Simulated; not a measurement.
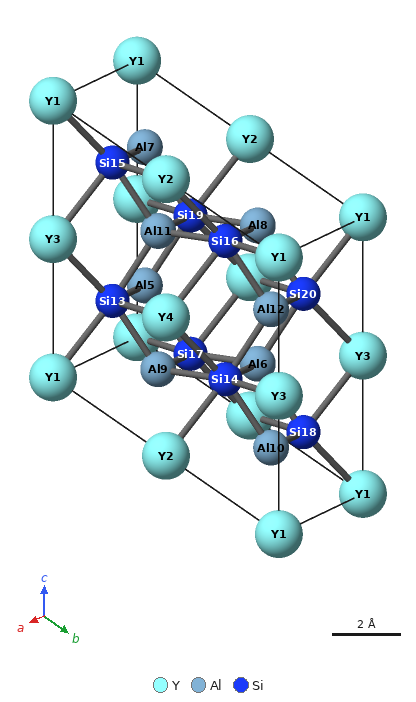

*The input geometry (ball-and-stick view of the cell of the calculation, seen slightly off an axis; atoms are numbered from 1 in the order of the input). An atom can appear more than once, as a periodic image.*

Near neighbours in the periodic cell (some may lie outside the picture): Y has 6 Si at 2.97 Å; Al has 4 Si at 2.51 to 2.53 Å; Si has 4 Al at 2.51 to 2.53 Å and 3 Y at 2.97 Å.

## Single-point calculation, with input and output: YAl$_{2}$Si$_{2}$

- system: YAl$_{2}$Si$_{2}$ (P-3m1, 20 atoms in the cell)
- method: DFT PBE, scalar-relativistic, plane waves, PAW, no spin polarisation

The structure derives from an entry of the Crystallography Open Database. It belongs to a series of runs on one base structure; here: all 4 sites taken by Y. Figures and captions count atoms from 1; the log counts them from 0 in places.

The input:
```yaml
crystal:
  lattice:
    - [0.0, 0.0, -6.5707356207]
    - [4.2084589885, -7.2892648014, 0.0]
    - [-8.4169179871, 5.9e-09, 0.0]
  atoms:
    - { symbol: "Y", position: [1.0, 0.0, 0.0] }
    - { symbol: "Y", position: [1.0, 0.5, 0.0] }
    - { symbol: "Y", position: [1.0, 0.0, 0.5] }
    - { symbol: "Y", position: [1.0, 0.5, 0.5] }
    - { symbol: Al, position: [0.3552724585, 0.1666666667, 0.3333333333] }
    - { symbol: Al, position: [0.3552724585, 0.6666666667, 0.3333333333] }
    - { symbol: Al, position: [0.3552724585, 0.1666666667, 0.8333333333] }
    - { symbol: Al, position: [0.3552724585, 0.6666666667, 0.8333333333] }
    - { symbol: Al, position: [0.6447275415, 0.3333333333, 0.1666666667] }
    - { symbol: Al, position: [0.6447275415, 0.8333333333, 0.1666666667] }
    - { symbol: Al, position: [0.6447275415, 0.3333333333, 0.6666666667] }
    - { symbol: Al, position: [0.6447275415, 0.8333333333, 0.6666666667] }
    - { symbol: Si, position: [0.7403862385, 0.1666666667, 0.3333333333] }
    - { symbol: Si, position: [0.7403862385, 0.6666666667, 0.3333333333] }
    - { symbol: Si, position: [0.7403862385, 0.1666666667, 0.8333333333] }
    - { symbol: Si, position: [0.7403862385, 0.6666666667, 0.8333333333] }
    - { symbol: Si, position: [0.2596137615, 0.3333333333, 0.1666666667] }
    - { symbol: Si, position: [0.2596137615, 0.8333333333, 0.1666666667] }
    - { symbol: Si, position: [0.2596137615, 0.3333333333, 0.6666666667] }
    - { symbol: Si, position: [0.2596137615, 0.8333333333, 0.6666666667] }
basis:
  ecutwfc: 420
kpoints:
  mp_grid: { grid: [4, 3, 3] }
hamiltonian:
  xc: pbe
scf:
  occupations: { method: gaussian, width: 0.05 }
output:
  forces: true
  stress: true
  eigenvalues: true
```

Run as:
```bash
dft run input.yaml --threads 8 --pin off --max-ram 14336MiB --backend cpu --events-out ev --progress --plain --runs-dir out
```

The program's output:
```
Engine: dft, x86_64-unknown-linux-gnu
Pseudopotentials: kind: paw
Pseudopotential: Y, paw, valence charge 11, recommended cutoff 420 eV (normal), Y.paw
Pseudopotential: Al, paw, valence charge 3, recommended cutoff 420 eV (normal), Al.paw
Pseudopotential: Si, paw, valence charge 4, recommended cutoff 420 eV (normal), Si.paw
Functional definition: PBE
  parameter kappa = 0.804
  parameter beta = 0.06672455060314922
  exchange = pbe_x(kappa = kappa, mu = beta*pi^2/3)
  correlation = pbe_c(beta = beta)
Crystal: 20 atoms, lattice volume = 403.135 Å³
Basis set: ecut = 420 eV, 7839 PW (Γ), exchange–correlation on 90×120×120 points (8 copies of the dense FFT grid, shifted against one another)
Bands: 70, of which v1, the nominal top of the filled ones, is band 50 counted from 1 (49 counted from 0)
Symmetry: 48 space group operations
Space group: P-3m1 (ITA 164), of the structure as read, at distance tolerance 7.4e-5 Å
k-points: 10 of 36
Non-local potential: Y, projectors of the file, l = 0: 3, l = 1: 2, l = 2: 2, l = 3: 1
Non-local potential: Al, projectors of the file, l = 0: 2, l = 1: 2, l = 2: 1
Non-local potential: Si, projectors of the file, l = 0: 2, l = 1: 2, l = 2: 2
PAW form: soft (Blöchl's): semilocal exchange-correlation on the pseudo side does not see the compensation charge
PAW one-centre angular grid: Y, 590 points (default); XC on 64 Gauss nodes
PAW one-centre angular grid: Al, 110 points (default); XC on 64 Gauss nodes
PAW one-centre angular grid: Si, 110 points (default); XC on 64 Gauss nodes
Initial density: superposition of atomic densities (neutral atoms: chi_scale 0, normalization atom), corrected by the library's trained network
Initial wavefunctions: pseudopotential atomic-orbital guess
Functional: x = pbe(κ = 0.804, μ = 0.2195149727645171), c = pbe(β = 0.06672455060314922)
SCF iter   1: F=—  HF=-24788.874708 eV  |F-HF|=—  |Δ(HF+E_count)|=         —  Δρ=1.59e-3  dr2=2.25e-2  ethr=1.77e-3  ⟨swp⟩=6.1  Hψ=3245  notcnv=0  defer=16
preconditioner: auto → Resta (q_TF=auto, 2.163 Å⁻¹)  ε∞=6.7  [insulator: Δε(μ)=0.071 eV  Ē_g=6.361 eV  σ=0.050 eV  W_gap=0.65  n_scr=70 (ndim 8)  ℏωp=15.3 eV  f_vac=0.000  D(μ)=5.51/eV (n_scr^D=26)  ε∞_Penn≈6.7]
SCF iter   2: F=—  HF=-24788.872382 eV  |F-HF|=—  |Δ(HF+E_count)|=   2.33e-3  Δρ=8.96e-4  dr2=4.82e-3  ethr=2.25e-5  ⟨swp⟩=1.9  Hψ=918  notcnv=0  defer=46
SCF iter   3: F=—  HF=-24788.871587 eV  |F-HF|=—  |Δ(HF+E_count)|=   7.95e-4  Δρ=2.12e-4  dr2=4.64e-4  ethr=4.82e-6  ⟨swp⟩=2.9  Hψ=995  notcnv=0  defer=6
automatic band count: iteration 3 solves 63 bands in place of 70: the levels show a gap, and the empty bands left out lie too high to hold charge; the band table lists the bands solved (type scf.n_extra_bands for more)
SCF iter   4: F=—  HF=-24788.871515 eV  |F-HF|=—  |Δ(HF+E_count)|=   7.24e-5  Δρ=4.83e-5  dr2=1.46e-5  ethr=4.64e-7  ⟨swp⟩=2.0  Hψ=791  notcnv=0  defer=6
SCF iter   5: F=—  HF=-24788.871116 eV  |F-HF|=—  |Δ(HF+E_count)|=   3.99e-4  Δρ=1.16e-5  dr2=5.09e-7  ethr=1.46e-8  ⟨swp⟩=2.1  Hψ=927  notcnv=0  defer=6
SCF iter   6: F=-24788.871116 eV  HF=-24788.871116 eV  |F-HF|=1.38e-8  |Δ(HF+E_count)|=   2.12e-7  Δρ=2.42e-6  dr2=3.78e-8  ethr=1.00e-10  ⟨swp⟩=10.3  Hψ=2740  notcnv=0
SCF 1 converged in 6 iterations: F = -24788.871116 eV  dr2 = 3.78e-8
  greatest PAW one-centre occupation: 0.993 electrons in one spin orbital (limit 2), on the Y atom at site 3 (counted from 0), in its partial waves of l = 0
SCF converged after 6 iterations
Free energy (F): -24788.871116 eV
Harris-Foulkes:  -24788.871116 eV  (|F-HF|=1.38e-8)
Internal energy: -24788.863861 eV  (E = F + TS)
E sigma→0 (E₀):  -24788.867488 eV
Entropy (-TS):   -0.007255 eV (-0.363 meV/atom)
Fermi energy:    8.631479 eV
--- Per-component energies (eV) ---
  E_band       = -353.886445
  E_kinetic    = 1727.083010
  E_local      = -3166.922757  (includes V_loc(G=0)·N_el)
  E_nonlocal   = 490.864160
  E_hartree    = 1131.743045
  E_xc         = -1455.998056
  E_vxc        = -1406.571690  (∫ρ·V_xc dr)
  E_paw        = -19142.720194  (= ΣΔE_a)
  E_vpaw       = -261.828393  (= ΣTr[D̂ρ^β])
  E_aug_tail   = 0.000055  (compensation charges beyond the density's cutoff)
  E_ewald      = -4372.913124
  E_smearing   = -0.007255  (= −TS)
  E_closure    = 0.000000  (closes the sum)
  Σ components = -24788.871116   (vs F -24788.871116, Δ=0.00e0)
--- Forces (eV/Å), atoms counted from 1 ---
  atom   1  Y      0.00000000     0.00000000    -0.00000000
  atom   2  Y     -0.00000000    -0.00000000    -0.00000000
  atom   3  Y     -0.00000000     0.00000000     0.00000000
  atom   4  Y      0.00000000    -0.00000000    -0.00000000
  atom   5  Al     0.00000000     0.00000000     0.02027038
  atom   6  Al     0.00000000     0.00000000     0.02027038
  atom   7  Al     0.00000000     0.00000000     0.02027038
  atom   8  Al     0.00000000     0.00000000     0.02027038
  atom   9  Al    -0.00000000    -0.00000000    -0.02027038
  atom  10  Al    -0.00000000    -0.00000000    -0.02027038
  atom  11  Al    -0.00000000    -0.00000000    -0.02027038
  atom  12  Al    -0.00000000     0.00000000    -0.02027038
  atom  13  Si     0.00000000     0.00000000    -0.05732664
  atom  14  Si     0.00000000     0.00000000    -0.05732664
  atom  15  Si     0.00000000     0.00000000    -0.05732664
  atom  16  Si     0.00000000     0.00000000    -0.05732664
  atom  17  Si    -0.00000000    -0.00000000     0.05732664
  atom  18  Si    -0.00000000    -0.00000000     0.05732664
  atom  19  Si    -0.00000000    -0.00000000     0.05732664
  atom  20  Si    -0.00000000    -0.00000000     0.05732664
  max |Σ_I F_I| component: 2.08e-16 eV/Å
--- Stress (GPa, compression-positive) ---
       -0.059061       0.000000      -0.000000
        0.000000      -0.059061      -0.000000
       -0.000000      -0.000000       0.610248
  P = ⅓ Tr σ = 0.1640 GPa (1.640 kbar)
--- Band table (eV; the first three rows and the last of 10) ---
  k-point 0: bands = ["-34.3874", "-34.3817", "-34.3817", "-34.3817", "-14.4915", "-14.4915", "-14.4915", "-14.4471", "-14.4228", "-14.4228", "-14.4228", "-14.4037", "-14.4037", "-14.4037", "-14.3774", "-14.3774", "-2.5055", "-0.6052", "-0.6052", "-0.6052", "0.0266", "0.1745", "0.1745", "0.1745", "2.1746", "2.1746", "2.1746", "2.8406", "3.6983", "3.6983", "3.6983", "5.1628", "5.1628", "5.1628", "5.4625", "5.4625", "5.4625", "5.4801", "5.4801", "5.4801", "6.0779", "6.0779", "6.2877", "6.2877", "6.2877", "7.2564", "7.2564", "7.2564", "7.8850", "8.1654", "8.1654", "9.0783", "9.0783", "9.1367", "9.2189", "10.0091", "10.0091", "10.4927", "10.4927", "10.5259", "10.5259", "10.5259", "10.5605"]
  k-point 1: bands = ["-34.3860", "-34.3831", "-34.3817", "-34.3817", "-14.4768", "-14.4768", "-14.4634", "-14.4411", "-14.4288", "-14.4229", "-14.4229", "-14.4186", "-14.4186", "-14.4063", "-14.3972", "-14.3840", "-2.2201", "-1.4249", "-0.7483", "-0.7483", "0.1644", "0.3886", "0.3886", "0.4173", "2.4637", "2.4637", "2.8026", "3.1635", "3.6382", "3.6382", "3.9744", "4.3263", "4.3263", "4.5948", "4.7156", "4.9360", "4.9360", "5.6046", "5.8756", "5.8756", "5.9135", "6.1986", "6.1986", "6.4130", "6.4717", "6.5440", "7.2914", "7.6079", "7.7261", "8.4254", "8.8633", "8.8633", "9.6951", "9.8039", "9.8848", "10.0448", "10.2707", "10.2707", "10.3205", "10.4014", "10.5245", "10.5245", "10.7366"]
  k-point 2: bands = ["-34.3838", "-34.3838", "-34.3838", "-34.3809", "-14.4565", "-14.4565", "-14.4437", "-14.4437", "-14.4437", "-14.4320", "-14.4320", "-14.4320", "-14.4198", "-14.3994", "-14.3994", "-14.3994", "-1.6772", "-1.6772", "-1.6772", "0.0151", "0.0151", "0.3812", "0.3812", "0.3812", "2.8719", "2.8719", "3.4041", "3.4041", "3.4041", "3.4557", "3.7370", "3.7370", "3.7370", "4.8762", "4.8762", "4.8762", "5.3081", "5.3081", "5.3081", "5.5549", "5.5549", "5.9149", "6.4098", "6.4098", "6.4098", "7.0565", "7.0565", "7.0565", "8.8218", "8.8218", "8.8218", "9.5665", "9.6217", "9.6217", "9.6217", "10.0901", "10.0901", "10.0901", "10.7245", "10.7245", "10.7245", "10.7974", "10.7974"]
  k-point 9: bands = ["-34.3838", "-34.3838", "-34.3838", "-34.3809", "-14.4564", "-14.4564", "-14.4436", "-14.4436", "-14.4436", "-14.4325", "-14.4325", "-14.4325", "-14.4201", "-14.3994", "-14.3994", "-14.3994", "-1.4190", "-1.4190", "-1.4190", "-0.2000", "-0.2000", "-0.2000", "0.0352", "0.0352", "2.6237", "2.6237", "3.3771", "3.3771", "3.3771", "4.0219", "4.0903", "4.0903", "4.0903", "4.7889", "5.2496", "5.2496", "5.2496", "5.8716", "5.8716", "5.8716", "6.3359", "6.3359", "6.3359", "6.4001", "6.4001", "6.6029", "6.6029", "6.6029", "8.8046", "8.8046", "8.8046", "9.2010", "9.2010", "9.5365", "9.5365", "9.5365", "9.9116", "9.9116", "9.9116", "10.5234", "10.5234", "10.5234", "10.5757"]
```

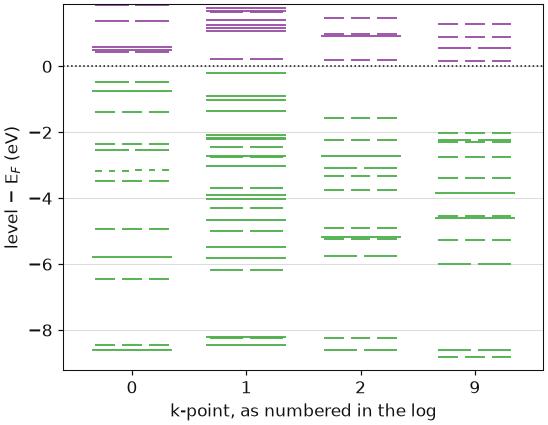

*Kohn–Sham levels near the Fermi level (dotted) at the few k-points that the log prints; levels within 0.02 eV of each other stand side by side.*

The system is metallic on the full mesh.

Key numbers:

- outcome: converged
- space group (tolerance 0.01 Å): P-3m1 (164)
- electrons treated: 100
- free energy: −24788.8711 eV
- Fermi energy: 8.631 eV
- gap on the k-point mesh: none (metallic)
- pressure: 0.16 GPa
- largest force (length of the vector): 0.057 eV/Å
- hardware: 8 threads of Intel Xeon (Granite Rapids), 32 GiB of memory available, shared host
- wall time: 2.2 s (CPU time 14 s)
- peak memory: 1.8 GiB
